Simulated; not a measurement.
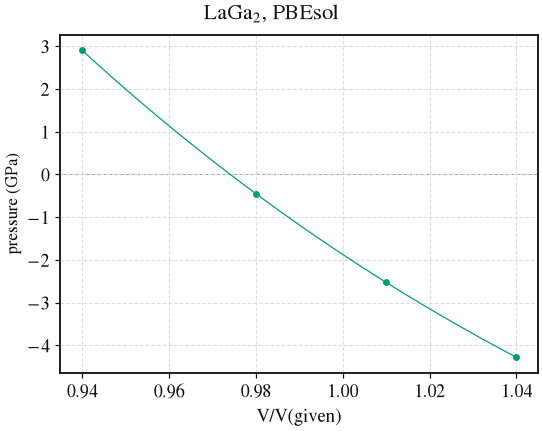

The figure shows the pressure against V/V(given) for LaGa₂, space group P6/mmm (No. 191).

The given structure:
```
La Ga
1.0
     4.30920    0.00000    0.00000
    -2.15460    3.73190    0.00000
     0.00000    0.00000    4.42510
La Ga
1 2
Direct
  0.00000 0.00000 0.00000
  0.66667 0.33333 0.50000
  0.33333 0.66667 0.50000
```

Method: periodic Kohn-Sham DFT of a crystal at fixed atoms, scaled to the stated factor times the given cell; pressure positive in compression. Level: PBEsol.

```
       setting             value
        method  all-electron PAW
    relativity            scalar
        k mesh           11×11×9
   occupations       Fermi–Dirac
smearing width           0.05 eV
       nucleus          Gaussian
```

V(given) is 23.72 Å³/atom.

From this curve and the settings, what does the calculation give for the largest field gradient Vzz at the same points?

The largest field gradient Vzz falls from 4.115 1e21 V/m² at V/V(given) 0.94 to 3.596 1e21 V/m² at 1.04.

```json
{"V/V(given)": "0.94", "largest field gradient Vzz (1e21 V/m²)": "4.115"}
{"V/V(given)": "0.98", "largest field gradient Vzz (1e21 V/m²)": "3.967"}
{"V/V(given)": "1.01", "largest field gradient Vzz (1e21 V/m²)": "3.781"}
{"V/V(given)": "1.04", "largest field gradient Vzz (1e21 V/m²)": "3.596"}
```

Limits of the calculation: field gradient without spin-orbit coupling on heavy atoms; no gap: field gradients move with the k mesh; no spin-orbit coupling on heavy atoms; the atomic fractions, and in a volume scan the shape, are frozen while scaling, which makes layered, chain and framework solids too stiff.

Time and hardware: 4 timed runs behind this (inputs of 3 atoms) took 52 to 67 s of wall time each, on one thread of Intel Xeon at 2.5 GHz (Skylake/Cascade Lake). Launch command: `dft run input.yaml --threads 1 --pin off --max-ram 4096MiB --backend cpu --events-out ev --progress --plain --runs-dir out`. The hosts were shared with other jobs. The program was a development build.
